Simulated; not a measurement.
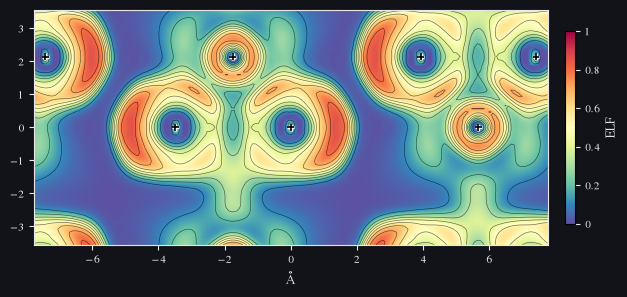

The electron localisation function on a plane through atoms (crosses mark nuclei in the plane).

The calculation used an electronic-structure code, DFT, r2SCAN, plane waves, PAW.

Candidates:
A. ZnS, a = 5.33 Å, b = 5.33 Å, c = 5.33 Å, α = 90.00°, β = 90.00°, γ = 90.00°. Space group F-43m; started from the zincblende prototype, which need not be the ambient phase; changed on purpose from its base cell (hydrostatic strain -1.0%); computed pressure about 3 GPa in this cell.
B. Te2W, a = 3.70 Å, b = 3.70 Å, c = 14.85 Å, α = 90.00°, β = 90.00°, γ = 120.00°. Space group P6₃/mmc; a structure from a database of computed crystals, not necessarily the ambient phase; started from the database structure prototype, which need not be the ambient phase; changed on purpose from its base cell (hydrostatic strain +4.6%); computed pressure about −4 GPa in this cell.

**Which system is this?**

Candidate B: Te2W on the (110) plane of the conventional cell, which holds Te and W. Te–W (2.76 Å): the ELF peaks at about 0.70 between the atoms.

Of two timed runs behind this (r2SCAN single point; inputs of 2 to 6 atoms), the shorter needed 0.58 s of wall time and the longer 16 s, on 4 threads of AMD EPYC 9R45 (Zen 5) or Intel Xeon Platinum 8259CL (Skylake/Cascade Lake). The hosts were shared, so the times are rough. The program was a development build.
